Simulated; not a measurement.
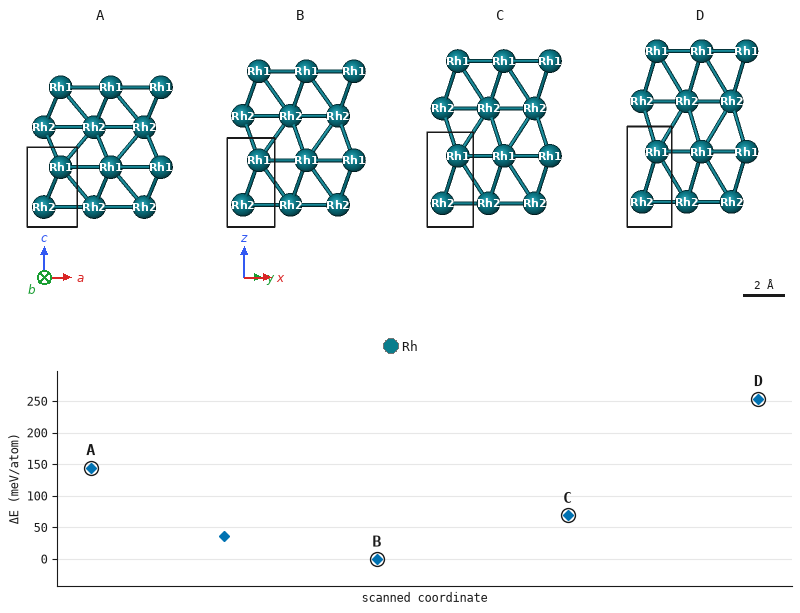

Frames of a one-coordinate scan of a crystal of Rh (P6_3/mmc). x, y and z are the Cartesian axes of the input. A ball-and-stick model of the cell of the calculation, repeated 3 × 3 × 2 with one cell outlined, seen along the b axis.

Theory: DFT r2SCAN, scalar-relativistic, plane waves, PAW. (plane-wave cutoff 500 eV; k-point mesh 24 × 24 × 12; occupations gaussian; smearing width 0.15 eV; no spin polarisation). Energies (free energies at the smearing named) are counted from the cell as listed in its source, which wasn't relaxed.

Q: Which coordinate changes from frame to frame?

A: The ratio of the cell's length along z to its lengths across, counted as 1 for the reference, is changed at fixed volume (a c/a path), with the atoms kept at their fractional coordinates. In the frames the relative ratio is 0.85 (A), 1.00 (B), 1.10 (C), 1.20 (D). The lowest computed point lies at the relative ratio 1.00 (0.0 meV/atom). The unrelaxed reference is under a pressure of −9.6 GPa. The distortion keeps the space group P6_3/mmc. At the relative ratio 1.20 the cell of the drawing goes a 2.731 → 2.570 Å, b 2.731 → 2.570 Å, c 4.428 → 5.001 Å.

Timing: 4 of the runs behind this (r2SCAN single point; inputs of 2 atoms) needed 23 to 32 s of wall time each, on one thread of Intel Xeon Platinum 8259CL (Skylake/Cascade Lake). Launch command: `dft run input.yaml --threads 1 --pin off --max-ram 2560MiB --backend cpu --events-out ev --progress --plain --runs-dir out`. The hosts were shared, and the program was a development build.
